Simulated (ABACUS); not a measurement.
# Energy of LiHF2 along an even scaling of the cell

System: LiHF2 (R-3m, 4 atoms in the cell).
Method: Kohn-Sham DFT of a periodic cell, PBE, PseudoDojo NC SR 0.4.1 PBE standard, no spin polarisation (ABACUS 3.10.1).

The 7 runs differ only in the geometry, by an even scaling of the cell at fixed fractional positions. The structure derives from a Materials Project entry.

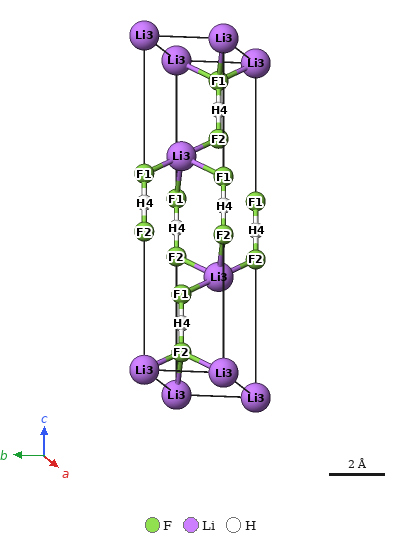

Figure 1. The structure of run 4 (ball-and-stick view of the cell 3 times as large as that of the calculation, set on its symmetry axes, seen at an oblique angle; atoms are numbered from 1 in the order of the input).

## Input file of run 4
```
INPUT_PARAMETERS
suffix              LiHF2
calculation         scf
basis_type          pw
pseudo_dir          ./
symmetry            1
dft_functional      pbe
ecutwfc             84
pseudo_rcut         10
nspin               1
nbands              13
ks_solver           dav
smearing_method     fd
smearing_sigma      0.00367493
scf_thr             1e-08
scf_nmax            100
mixing_type         broyden
mixing_beta         0.7
cal_force           1
cal_stress          1
kpar                4
```

## File STRU of run 4
```
ATOMIC_SPECIES
F 18.9984 F.upf
Li 6.9400 Li.upf
H 1.0080 H.upf

LATTICE_CONSTANT
1.8897261246

LATTICE_VECTORS
1.4669835874 0.8469633691 4.3666887241
-1.4669835874 0.8469633691 4.3666887241
0.0000000000 -1.6939267382 4.3666887241

ATOMIC_POSITIONS
Direct

F
0.0
2
0.5866981200 0.5866981200 0.5866981200 1 1 1
0.4133018800 0.4133018800 0.4133018800 1 1 1

Li
0.0
1
0.0000000000 0.0000000000 0.0000000000 1 1 1

H
0.0
1
0.5000000000 0.5000000000 0.5000000000 1 1 1
```

## File KPT of run 4
```
K_POINTS
0
Gamma
11 11 11 0 0 0
```

Command:
```bash
OMP_NUM_THREADS=1 mpirun -np 4 abacus > log
```

Lattice vectors (Å) and fractional positions of run 4:
```
   1.466984    0.846963    4.366689
  -1.466984    0.846963    4.366689
   0.000000   -1.693927    4.366689
F   0.586698  0.586698  0.586698
F   0.413302  0.413302  0.413302
Li  0.000000  0.000000  0.000000
H   0.500000  0.500000  0.500000
```

Run 5 differs from it as follows:
```diff
-1.4669835874 0.8469633691 4.3666887241
--1.4669835874 0.8469633691 4.3666887241
-0.0000000000 -1.6939267382 4.3666887241
+1.4766989936 0.8525725615 4.3956080353
+-1.4766989936 0.8525725615 4.3956080353
+0.0000000000 -1.7051451230 4.3956080353
```

## Results, with one run withheld

| run | volume per atom (Å³) | free energy per atom, from the lowest run given (meV) | pressure (GPa) | gap on the mesh (eV) |
| --- | --- | --- | --- | --- |
| 1 | 7.650 | 26.74 | 10.13 | 8.86 |
| 2 | 7.813 | 17.58 | 7.93 | 8.73 |
| 3 | 7.976 | 10.54 | 5.94 | 8.60 |
| 4 | 8.138 | 5.43 | 4.12 | 8.48 |
| 5 | 8.301 | ? | ? | ? |
| 6 | 8.464 | 0.31 | 0.99 | 8.25 |
| 7 | 8.627 | 0.00 | −0.37 | 8.14 |

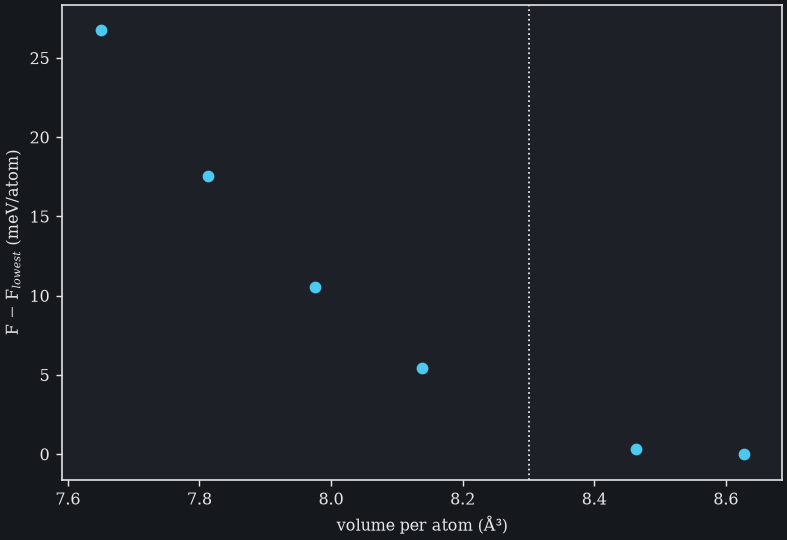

Figure 2. Free energy per atom of the runs given; the dotted line marks run 5.

Estimate the energy of run 5 from the others.

A cubic polynomial in V^(−2/3) (the Birch–Murnaghan form), fitted to the 6 runs given, misses them by at most 0.01 meV per atom. With x = V^(−2/3) − 0.24795 Å⁻², it reads F = 6.4895 + 1396.1 x + 74122 x² − 37913 x³ (meV per atom). At run 5 it gives 2.07 meV per atom, and the run itself gives 2.08. The slope of the fit gives a pressure −dF/dV of 2.50 GPa there, and the run prints 2.48 GPa. The fit has its minimum at 8.580 Å³ per atom, where V d²F/dV² gives 71 GPa. Cell shape and fractional positions are held, so this is the stiffness under even scaling; the relaxed bulk modulus wasn't computed. The gap on the mesh goes, without turning, from 8.86 eV in run 1 to 8.14 eV in run 7; run 5 has 8.37 eV. These are gaps of this functional on this mesh, which can miss the band edges; they aren't the measured gap.

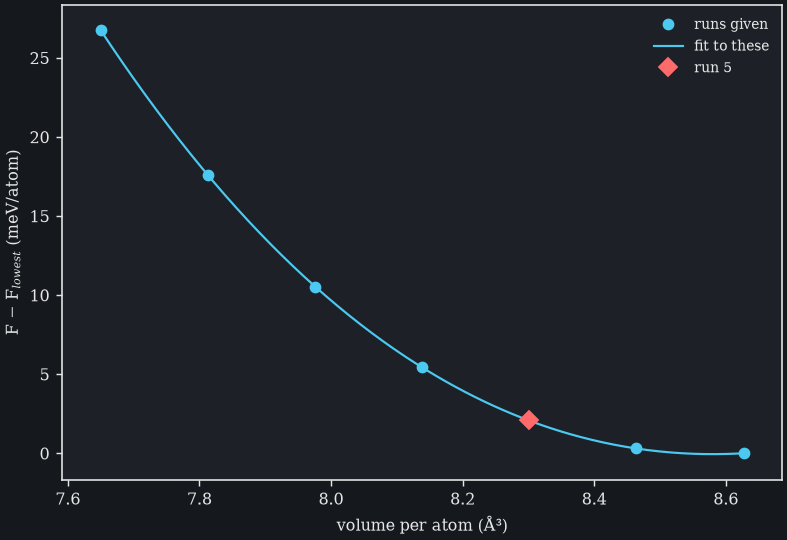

Figure 3. The fit and the withheld run.

## Some lines of the output (run 5)
```
[...]
             electron number of element F = 7
       total electron number of element F = 14
 E_Fermi        0.3252922049         4.4258275011
 E_Fermi        0.2839611516         3.8634896730
 E_Fermi        0.2881587179         3.9206004916
 E_Fermi        0.2982918013         4.0584681638
 E_Fermi        0.2928461415         3.9843761616
 E_Fermi        0.2933142393         3.9907449596
 E_KS(sigma->0) -114.5376179720      -1558.3642397664
 E_Fermi        0.2933422749         3.9911264030
 final etot is -1558.3642398 eV
 EFERMI = 3.991126403 eV
 TOTAL-PRESSURE: 24.810752 KBAR
 !FINAL_ETOT_IS -1558.3642397664270902 eV
```

Time and hardware: 7 timed runs behind this (PBE equation of state; inputs of 4 atoms) took 45 to 47 s of wall time each (median 45 s), on 4 MPI ranks of Intel Xeon at 2.6 GHz (Ice Lake). The hosts were shared with other jobs.
